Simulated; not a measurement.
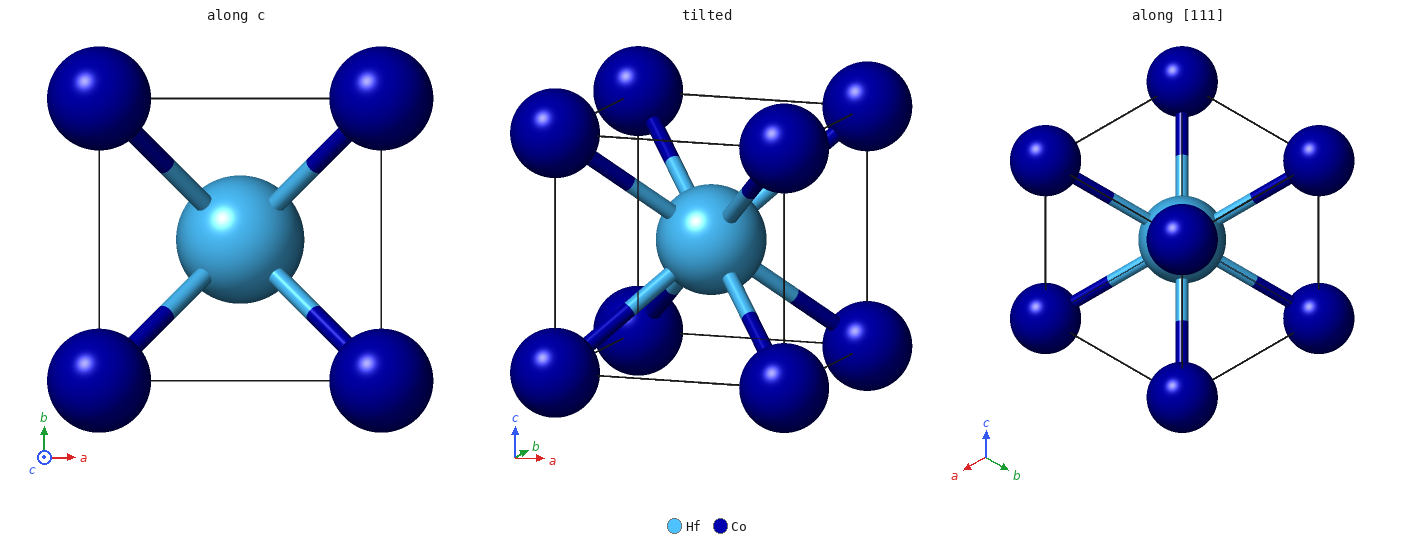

We look at a ball-and-stick model of the crystal along the c axis, slightly off an axis and along [111]. The lines enclose the conventional unit cell; boundary atoms appear with their images.

Contacts drawn as bonds: Co–Hf up to 2.88 Å (cut-off distances).

Read off the composition.

Answer. HfCo. The cell holds 1 Hf, 1 Co, counting shared atoms by their share.

State the lattice type.

Answer. Primitive cubic.

Give the space group.

Answer. Pm-3m (No. 221), with Hf on 1b and Co on 1a.

Origin of the cell: a structure as deposited in the Crystallography Open Database. The cell was then strained or its atoms displaced on purpose. A calculation with the program used it as input.

At this level of theory the run's own cell isn't at rest (compressed, at 25 GPa), so its distances can differ from those at equilibrium, the more so the softer the solid.

Time and hardware: the LDA elastic-constant run behind this (2 atoms in its input) needed 96 s of wall time on one thread of Arm Neoverse V2, with a peak memory of 0.57 GiB. The host was shared, and the program was a development build.
